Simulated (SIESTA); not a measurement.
**MnSe: 7 runs along one coordinate**

System: MnSe (F-43m, 2 atoms in the cell).
Method: Kohn-Sham DFT of a periodic cell, PBEsol, PseudoDojo 0.4 standard, converted to PSML, spin-polarised (SIESTA 5.4.2).

The 7 runs differ only in the geometry, by an even scaling of the cell at fixed fractional positions. The structure derives from an entry of the Crystallography Open Database.

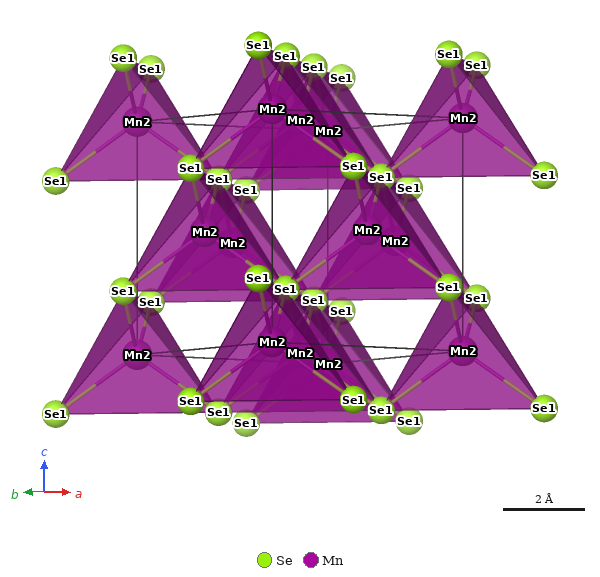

Figure 1. The structure of run 4 (polyhedral view of the cell 4 times as large as that of the calculation, set on its symmetry axes, seen at an oblique angle; polyhedra are completed across the faces of the cell; atoms are numbered from 1 in the order of the input). An atom can appear more than once, as a periodic image.

### Input of run 4
```
SystemName                      MnSe
SystemLabel                     MnSe
NumberOfSpecies                 2
NumberOfAtoms                   2
%block ChemicalSpeciesLabel
  1  34 Se
  2  25 Mn
%endblock ChemicalSpeciesLabel

LatticeConstant                 1.0 Ang
%block LatticeVectors
     0.0000000000     2.9100000000     2.9100000000
     2.9100000000     0.0000000000     2.9100000000
     2.9100000000     2.9100000000     0.0000000000
%endblock LatticeVectors
AtomicCoordinatesFormat         Fractional
%block AtomicCoordinatesAndAtomicSpecies
     0.7500000000     0.7500000000     0.7500000000  1  Se
     0.0000000000     0.0000000000     0.0000000000  2  Mn
%endblock AtomicCoordinatesAndAtomicSpecies

%block kgrid.MonkhorstPack
    8   0   0  0.0
    0   8   0  0.0
    0   0   8  0.0
%endblock kgrid.MonkhorstPack
XC.Functional                   GGA
XC.Authors                      PBEsol
PAO.BasisSize                   DZP
PAO.EnergyShift                 0.003 Ry
Mesh.Cutoff                     800 Ry
Spin                            polarized
%block DM.InitSpin
    1   0.000
    2   4.000
%endblock DM.InitSpin
OccupationFunction              FD
ElectronicTemperature           0.05 eV
MaxSCFIterations                200
SCF.MustConverge                false
SCF.Mixer.Method                Pulay
SCF.Mixer.Weight                0.1
SCF.Mixer.History               10
SCF.DM.Tolerance                5.0e-05
SCF.H.Tolerance                 1.0e-03 eV
WriteForces                     true
Charge.Mulliken                 end
Charge.Hirshfeld                end
Charge.Voronoi                  end
SaveRho                         true
SaveElectrostaticPotential      true
%block PAO.Basis
  Se 4
  n=4 0 2
    5.129 0.000
  n=4 1 2
    6.708 0.000
  n=3 2 2
    2.662 0.000
  n=4 2 1
    6.708
  Mn 5
  n=3 0 2
    2.738 0.000
  n=4 0 2
    7.595 0.000
  n=3 1 2
    3.070 0.000
  n=4 1 1
    7.595
  n=3 2 2
    5.098 0.000
%endblock PAO.Basis
```

Command:
```bash
siesta MnSe.fdf > MnSe.out 2>&1
```

Run 5 has the same physical settings and fractional positions; its lattice vectors (Å) are:
```
   0.000000    2.929272    2.929272
   2.929272    0.000000    2.929272
   2.929272    2.929272    0.000000
```

### Results, with one run withheld

| run | volume per atom (Å³) | free energy per atom, from the lowest run given (meV) | pressure (GPa) |
| --- | --- | --- | --- |
| 1 | 23.164 | 18.87 | 3.85 |
| 2 | 23.656 | 8.87 | 2.65 |
| 3 | 24.149 | 2.61 | 1.42 |
| 4 | 24.642 | 0.00 | 0.33 |
| 5 | 25.135 | ? | ? |
| 6 | 25.628 | 3.28 | −1.37 |
| 7 | 26.121 | 8.84 | −2.24 |

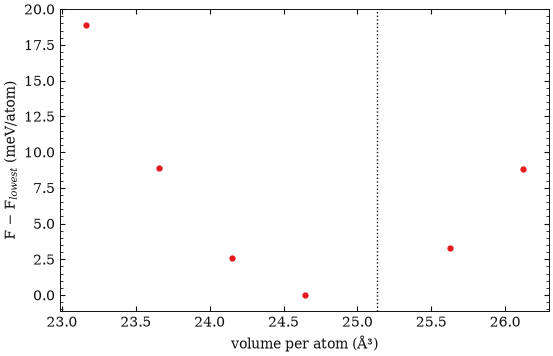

Figure 2. Free energy per atom of the runs given; the dotted line marks run 5.

Fit the runs given and predict run 5.

A cubic polynomial in V^(−2/3) (the Birch–Murnaghan form), fitted to the 6 runs given, misses them by at most 0.07 meV per atom. With x = V^(−2/3) − 0.11847 Å⁻², it reads F = 0.29568 + 1193.3 x + 6.1205e+05 x² + 1.9324e+06 x³ (meV per atom). At run 5 it gives 0.26 meV per atom, and the run itself gives 0.35. The slope of the fit gives a pressure −dF/dV of −0.57 GPa there, and the run prints −0.54 GPa. The fit has its minimum at 24.831 Å³ per atom, where V d²F/dV² gives 48 GPa: the bulk modulus at this level, since symmetry fixes the shape and the positions.

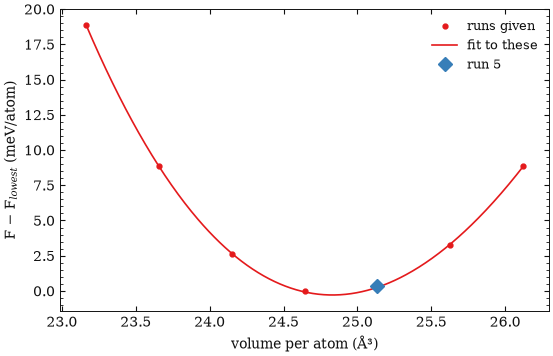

Figure 3. The fit and the withheld run.

### Some lines of the output (run 5)
```
[...]
outcell: Cell volume (Ang**3)        :     50.2700
stepf: Fermi-Dirac step function
siesta: Etot    =     -6253.550009
siesta: FreeEng =     -6253.556188
        iscf     Eharris(eV)        E_KS(eV)     FreeEng(eV)     dDmax    Ef(eV) dHmax(eV)
siesta: E_KS(eV) =            -6255.2035
siesta: E_KS - E_eggbox =     -6255.2035
siesta: Etot    =     -6255.203523
siesta: FreeEng =     -6255.209022
siesta:         Fermi =      -3.921422
siesta: Cell volume =         50.270029 Ang**3
    Orbital volume contribution        =           1.640186 eV
```

Notes: Points of doubt noted for this run: mulliken charges of long orbitals. With a small basis of atomic orbitals these values can differ much from converged plane-wave results.

Cost: 7 timed runs behind this (PBEsol single point; inputs of 2 atoms) took 32 to 38 s of wall time each (median 36 s), on one thread of AMD EPYC 9R45 (Zen 5). Launch command of the longest: `siesta < MnSe.fdf > MnSe.out 2>&1`. The hosts were shared with other jobs.
